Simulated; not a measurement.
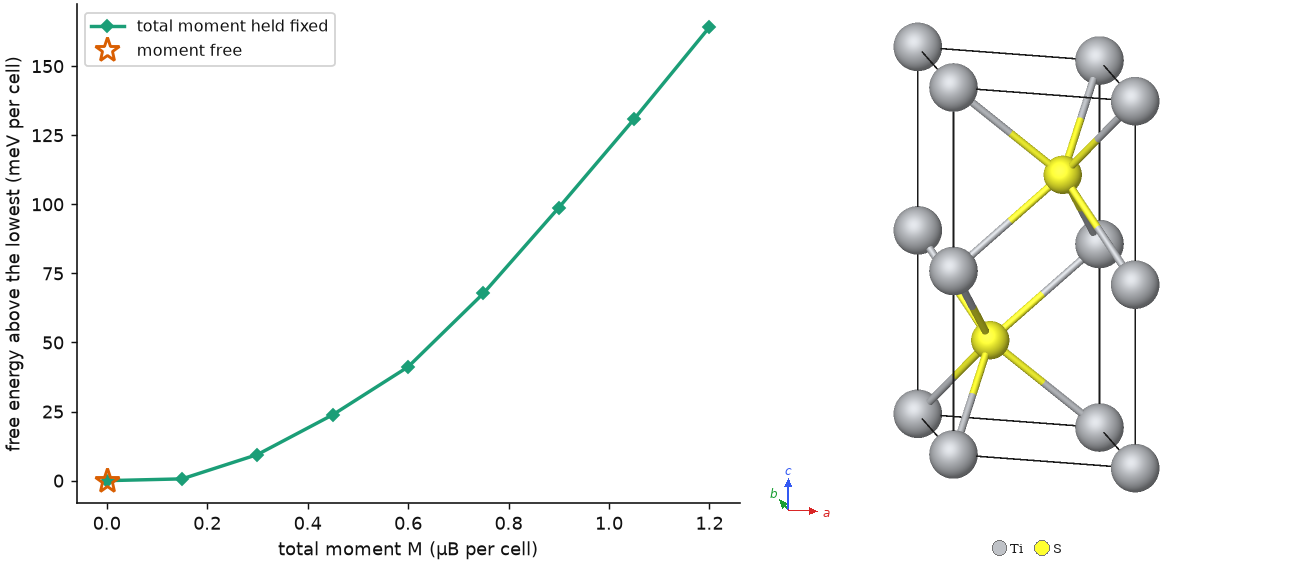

Beside the plot: the structure in its conventional cell.

Fixed-spin-moment scan.
System: TiS (P6_3/mmc, 4 atoms in the cell).
Method: DFT, PBE, PAW, plane waves, scalar-relativistic; cutoff 420 eV, 7×7×3 k-mesh, Fermi–Dirac smearing of 0.02 eV, collinear spins.

What does the curve say about the magnetic state?

Answer. Among the held moments the energy is lowest at M = 0 μB. The best free run ends at M = 0.0 μB, at or below every held value. Antiparallel orders weren't tried, and these are the states found from these starts; lower ones may exist.

Cost: 11 timed runs behind this (inputs of 4 atoms) took 0.83 to 3 s of wall time each (median 1.6 s), on 2 threads (processor not recorded). The program was a development build.
